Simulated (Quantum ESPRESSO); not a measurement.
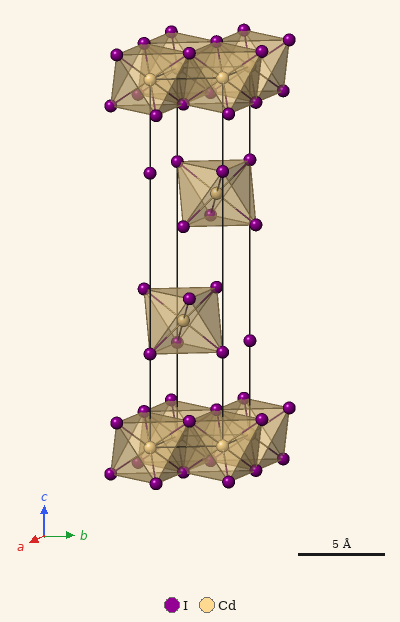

**Figure 1.** The input geometry (polyhedral view of the cell of the calculation, seen slightly off an axis; polyhedra are completed across the faces of the cell).

Run report: CdI2, band-structure run (part 1 of 2)

CdI2 (P-3m1, 9 atoms in the cell), computed with Kohn-Sham DFT of a periodic cell, PBE with D3, PseudoDojo 0.5 SR PBE standard (Quantum ESPRESSO 7.5).

The structure derives from a Materials Project entry. The run did not end well.

**Input file**
```
&CONTROL
  calculation = 'scf'
  prefix = 'pwscf'
  outdir = './tmp'
  pseudo_dir = './pseudo'
  tprnfor = .true.
  tstress = .true.
  disk_io = 'low'
/
&SYSTEM
  space_group = 164
  A = 4.28870318
  C = 21.84684629
  nat = 5
  ntyp = 2
  ecutwfc = 102
  nbnd = 66
  occupations = 'smearing'
  smearing = 'mv'
  degauss = 0.00734986
  vdw_corr = 'grimme-d3'
  dftd3_version = 3
/
&ELECTRONS
  conv_thr = 1.8d-09
  electron_maxstep = 120
  mixing_beta = 0.5
/
ATOMIC_SPECIES
I    126.9045 I.upf
Cd   112.4140 Cd.upf
ATOMIC_POSITIONS crystal_sg
I      0.0000000000    0.0000000000    0.7456046800
I      0.6666666667    0.3333333333    0.5883042600
I      0.6666666667    0.3333333333    0.9211332000
Cd     0.0000000000    0.0000000000    0.0000000000
Cd     0.3333333333    0.6666666667    0.6668797600
K_POINTS automatic
4 4 1 0 0 0
```

**File pp_density.in**
```
&INPUTPP
  prefix = 'pwscf'
  outdir = './tmp'
  filplot = 'density.dat'
  plot_num = 0
/
&PLOT
  nfile = 1
  filepp(1) = 'density.dat'
  iflag = 3
  output_format = 6
  fileout = 'density.cube'
/
```

**File pp_potential.in**
```
&INPUTPP
  prefix = 'pwscf'
  outdir = './tmp'
  filplot = 'potential.dat'
  plot_num = 11
/
&PLOT
  nfile = 1
  filepp(1) = 'potential.dat'
  iflag = 3
  output_format = 6
  fileout = 'potential.cube'
/
```

**File pp_elf.in**
```
&INPUTPP
  prefix = 'pwscf'
  outdir = './tmp'
  filplot = 'elf.dat'
  plot_num = 8
/
&PLOT
  nfile = 1
  filepp(1) = 'elf.dat'
  iflag = 3
  output_format = 6
  fileout = 'elf.cube'
/
```

**File bands.in**
```
&CONTROL
  calculation = 'bands'
  prefix = 'pwscf'
  outdir = './tmp'
  pseudo_dir = './pseudo'
  disk_io = 'low'
  verbosity = 'high'
/
&SYSTEM
  space_group = 164
  A = 4.28870318
  C = 21.84684629
  nat = 5
  ntyp = 2
  ecutwfc = 102
  nbnd = 66
  occupations = 'smearing'
  smearing = 'mv'
  degauss = 0.00734986
  vdw_corr = 'grimme-d3'
  dftd3_version = 3
/
&ELECTRONS
  conv_thr = 1d-08
  electron_maxstep = 120
  mixing_beta = 0.5
  diago_full_acc = .true.
/
ATOMIC_SPECIES
I    126.9045 I.upf
Cd   112.4140 Cd.upf
ATOMIC_POSITIONS crystal_sg
I      0.0000000000    0.0000000000    0.7456046800
I      0.6666666667    0.3333333333    0.5883042600
I      0.6666666667    0.3333333333    0.9211332000
Cd     0.0000000000    0.0000000000    0.0000000000
Cd     0.3333333333    0.6666666667    0.6668797600
K_POINTS crystal
60
 0.0000000000  0.0000000000  0.0000000000 1
 0.0555555556  0.0000000000  0.0000000000 1
 0.1111111111  0.0000000000  0.0000000000 1
 0.1666666667  0.0000000000  0.0000000000 1
 0.2222222222  0.0000000000  0.0000000000 1
 0.2777777778  0.0000000000  0.0000000000 1
 0.3333333333  0.0000000000  0.0000000000 1
 0.3888888889  0.0000000000  0.0000000000 1
 0.4444444444  0.0000000000  0.0000000000 1
 0.5000000000  0.0000000000  0.0000000000 1
 0.4666666667  0.0666666667  0.0000000000 1
 0.4333333333  0.1333333333  0.0000000000 1
 0.4000000000  0.2000000000  0.0000000000 1
 0.3666666667  0.2666666667  0.0000000000 1
 0.3333333333  0.3333333333  0.0000000000 1
 0.3030303030  0.3030303030  0.0000000000 1
 0.2727272727  0.2727272727  0.0000000000 1
 0.2424242424  0.2424242424  0.0000000000 1
 0.2121212121  0.2121212121  0.0000000000 1
 0.1818181818  0.1818181818  0.0000000000 1
 0.1515151515  0.1515151515  0.0000000000 1
 0.1212121212  0.1212121212  0.0000000000 1
 0.0909090909  0.0909090909  0.0000000000 1
 0.0606060606  0.0606060606  0.0000000000 1
 0.0303030303  0.0303030303  0.0000000000 1
 0.0000000000  0.0000000000  0.0000000000 1
 0.0000000000  0.0000000000  0.5000000000 1
 0.0500000000  0.0000000000  0.5000000000 1
 0.1000000000  0.0000000000  0.5000000000 1
 0.1500000000  0.0000000000  0.5000000000 1
 0.2000000000  0.0000000000  0.5000000000 1
 0.2500000000  0.0000000000  0.5000000000 1
 0.3000000000  0.0000000000  0.5000000000 1
 0.3500000000  0.0000000000  0.5000000000 1
 0.4000000000  0.0000000000  0.5000000000 1
 0.4500000000  0.0000000000  0.5000000000 1
 0.5000000000  0.0000000000  0.5000000000 1
 0.4722222222  0.0555555556  0.5000000000 1
 0.4444444444  0.1111111111  0.5000000000 1
 0.4166666667  0.1666666667  0.5000000000 1
 0.3888888889  0.2222222222  0.5000000000 1
 0.3611111111  0.2777777778  0.5000000000 1
 0.3333333333  0.3333333333  0.5000000000 1
 0.3076923077  0.3076923077  0.5000000000 1
 0.2820512821  0.2820512821  0.5000000000 1
 0.2564102564  0.2564102564  0.5000000000 1
 0.2307692308  0.2307692308  0.5000000000 1
 0.2051282051  0.2051282051  0.5000000000 1
 0.1794871795  0.1794871795  0.5000000000 1
 0.1538461538  0.1538461538  0.5000000000 1
 0.1282051282  0.1282051282  0.5000000000 1
 0.1025641026  0.1025641026  0.5000000000 1
 0.0769230769  0.0769230769  0.5000000000 1
 0.0512820513  0.0512820513  0.5000000000 1
 0.0256410256  0.0256410256  0.5000000000 1
 0.0000000000  0.0000000000  0.5000000000 1
 0.5000000000  0.0000000000  0.5000000000 1
 0.5000000000  0.0000000000  0.0000000000 1
 0.3333333333  0.3333333333  0.0000000000 1
 0.3333333333  0.3333333333  0.5000000000 1
```

Machine: 1 thread of Arm Neoverse V1, 24 GiB of memory available, shared host.

Launched with:
```bash
OMP_NUM_THREADS=1 pw.x -in pw.in > pw.out
OMP_NUM_THREADS=1 pp.x -in pp_density.in > pp_density.out
OMP_NUM_THREADS=1 pp.x -in pp_potential.in > pp_potential.out
OMP_NUM_THREADS=1 pp.x -in pp_elf.in > pp_elf.out
OMP_NUM_THREADS=1 pw.x -in bands.in > bands.out
```

**What the program printed**
```
This program is part of the open-source Quantum ESPRESSO suite
     for quantum simulation of materials; please cite
         "P. Giannozzi et al., J. Phys.:Condens. Matter 21 395502 (2009);
         "P. Giannozzi et al., J. Phys.:Condens. Matter 29 465901 (2017);
         "P. Giannozzi et al., J. Chem. Phys. 152 154105 (2020);
          URL
     in publications or presentations arising from this work. More details at

     G-vector sticks info
     --------------------
     sticks:   dense  smooth     PW     G-vecs:    dense   smooth      PW
     Sum        1843    1843    499               326575   326575   46561

     Using Slab Decomposition

     bravais-lattice index     =            4
     lattice parameter (alat)  =       8.1045  a.u.
     unit-cell volume          =    2348.3778 (a.u.)^3
     number of atoms/cell      =            9
     number of atomic types    =            2
     number of electrons       =       102.00
     number of Kohn-Sham states=           66
     kinetic-energy cutoff     =     102.0000  Ry
     charge density cutoff     =     408.0000  Ry
     scf convergence threshold =      1.8E-09
     mixing beta               =       0.5000
     number of iterations used =            8  plain     mixing
     Exchange-correlation= PBE
                           (   1   4   3   4   0   0   0)

     celldm(1)=   8.104474  celldm(2)=   0.000000  celldm(3)=   5.094045
     celldm(4)=   0.000000  celldm(5)=   0.000000  celldm(6)=   0.000000

     crystal axes: (cart. coord. in units of alat)
               a(1) = (   1.000000   0.000000   0.000000 )
               a(2) = (  -0.500000   0.866025   0.000000 )
               a(3) = (   0.000000   0.000000   5.094045 )

     reciprocal axes: (cart. coord. in units 2 pi/alat)
               b(1) = (  1.000000  0.577350 -0.000000 )
               b(2) = (  0.000000  1.154701  0.000000 )
               b(3) = (  0.000000 -0.000000  0.196308 )

     PseudoPot. # 1 for I  read from file:
     I.upf
     Pseudo is Norm-conserving + core correction, Zval =  7.0
     Generated using ONCVPSP code by D. R. Hamann
     Using radial grid of 1188 points,  8 beta functions with:
                l(1) =   0
                l(2) =   0
                l(3) =   1
                l(4) =   1
                l(5) =   2
                l(6) =   2
                l(7) =   3
                l(8) =   3

     PseudoPot. # 2 for Cd read from file:
     Cd.upf
     Pseudo is Norm-conserving + core correction, Zval = 20.0
     Generated using ONCVPSP code by D. R. Hamann
     Using radial grid of 1368 points,  6 beta functions with:
                l(1) =   0
                l(2) =   0
                l(3) =   1
                l(4) =   1
                l(5) =   2
                l(6) =   2

     atomic species   valence    mass     pseudopotential
     I                 7.00   126.90450     I ( 1.00)
     Cd               20.00   112.41400     Cd( 1.00)

     12 Sym. Ops., with inversion, found

   Cartesian axes

     site n.     atom                  positions (alat units)
         1        I      tau(   1) = (   0.0000000   0.0000000   1.2959012  )
         2        I      tau(   2) = (   0.0000000   0.0000000   3.7981437  )
         3        I      tau(   3) = (   0.0000000   0.5773503   2.0971966  )
         4        I      tau(   4) = (   0.5000000   0.2886751   2.9968483  )
         5        I      tau(   5) = (   0.0000000   0.5773503   0.4017510  )
         6        I      tau(   6) = (   0.5000000   0.2886751   4.6922938  )
         7        Cd     tau(   7) = (   0.0000000   0.0000000   0.0000000  )
         8        Cd     tau(   8) = (   0.5000000   0.2886751   1.6969294  )
         9        Cd     tau(   9) = (  -0.0000000   0.5773503   3.3971154  )

     --------------------------------------------
     DFT-D3 Dispersion Correction (3-body terms):
     --------------------------------------------
       Reference C6 values for interpolation:

         atom   Coordination number   C6
         Cd         0.000           936.38
         Cd         1.954           526.90
         I          0.000           703.93
         I          0.997           717.00

       Values used:

         atom   Coordination number  R0_AB[au]  C6      C8
         I          3.277            3.532    717.00  65856.01
         I          3.277            3.532    717.00  65856.01
         I          3.276            3.532    717.00  65856.01
         I          3.276            3.532    717.00  65856.01
         I          3.269            3.532    717.00  65856.01
         I          3.269            3.532    717.00  65856.01
         Cd         5.482            3.271    526.90  49267.81
         Cd         5.492            3.271    526.90  49267.81
         Cd         5.492            3.271    526.90  49267.81

         Molecular C6 ( Ry / a.u.^6 ) =     52633.23

     number of k points=     4  Marzari-Vanderbilt smearing, width (Ry)=  0.0073
                       cart. coord. in units 2pi/alat
        k(    1) = (   0.0000000   0.0000000   0.0000000), wk =   0.1250000
        k(    2) = (   0.0000000   0.2886751   0.0000000), wk =   0.7500000
        k(    3) = (   0.0000000  -0.5773503   0.0000000), wk =   0.3750000
        k(    4) = (   0.2500000   0.4330127   0.0000000), wk =   0.7500000

     Dense  grid:   326575 G-vectors     FFT dimensions: (  54,  54, 270)

     Initial potential from superposition of free atoms

     starting charge     101.9988, renormalised to     102.0000
     Starting wfcs are   54 randomized atomic wfcs +   12 random wfcs

     Self-consistent Calculation

     iteration #  1     ecut=   102.00 Ry     beta= 0.50
     Davidson diagonalization with overlap
     ethr =  1.00E-02,  avg # of iterations =  6.0

     Threshold (ethr) on eigenvalues was too large:
     Diagonalizing with lowered threshold

     Davidson diagonalization with overlap
     ethr =  2.54E-04,  avg # of iterations =  3.0

     total energy              =   -1207.70184377 Ry
     estimated scf accuracy    <       0.25469844 Ry

     iteration #  2     ecut=   102.00 Ry     beta= 0.50
     Davidson diagonalization with overlap
     ethr =  2.50E-04,  avg # of iterations =  4.8

     total energy              =   -1207.76424174 Ry
     estimated scf accuracy    <       0.08813820 Ry

     iteration #  3     ecut=   102.00 Ry     beta= 0.50
     Davidson diagonalization with overlap
     ethr =  8.64E-05,  avg # of iterations =  5.8

     total energy              =   -1207.78145897 Ry
     estimated scf accuracy    <       0.00512774 Ry

     iteration #  4     ecut=   102.00 Ry     beta= 0.50
     Davidson diagonalization with overlap
     ethr =  5.03E-06,  avg # of iterations =  7.0

     total energy              =   -1207.78215225 Ry
     estimated scf accuracy    <       0.00062323 Ry

     iteration #  5     ecut=   102.00 Ry     beta= 0.50
     Davidson diagonalization with overlap
     ethr =  6.11E-07,  avg # of iterations =  5.5

     total energy              =   -1207.78214991 Ry
     estimated scf accuracy    <       0.00039848 Ry

     iteration #  6     ecut=   102.00 Ry     beta= 0.50
     Davidson diagonalization with overlap
     ethr =  3.91E-07,  avg # of iterations =  5.0

     total energy              =   -1207.78224053 Ry
     estimated scf accuracy    <       0.00012326 Ry
```

Time and hardware: the PBE+D3 band structure behind this (9 atoms in its input) was stopped at its time limit after 33 min of wall time on one thread of Arm Neoverse V1. The machine was shared with other jobs.
